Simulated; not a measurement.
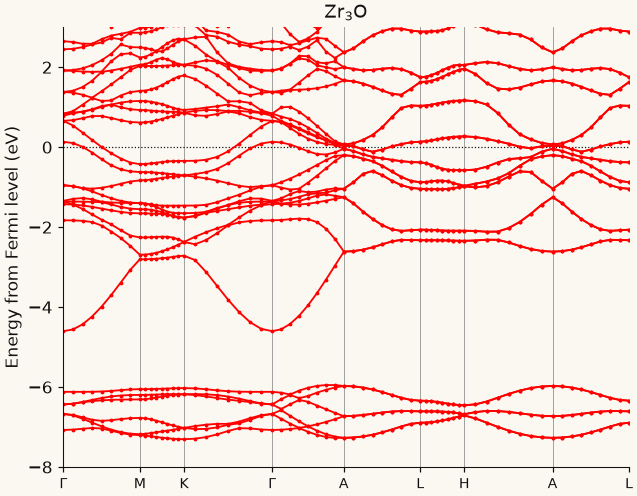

Band structure. Energies are counted from the Fermi level. The path runs straight from each named point to the next.

Which Bravais lattice do the labels of the path belong to?

Answer. A hexagonal (primitive) lattice: the path Γ–M–K–Γ–A–L–H–A–L runs through the special points of its Brillouin zone.

System: Zr₃O, space group P6_322 (No. 182), 8 atoms in the cell.

Computed with an electronic-structure code: DFT, PBE, all-electron PAW with datasets made for the crystal, scalar-relativistic, no spin polarisation, 4×4×4 k mesh, 300 eV cutoff.

Is there a gap at the Fermi level?

Answer. A metal: 4 bands cross the Fermi level along this path.

The atoms aren't at rest in this cell (largest force 0.5 eV/Å), so the relaxed material can differ.

Run time: the run behind this (8 atoms in its input) needed 2 min (wall time) on 4 threads (processor not recorded). The program was a development build.
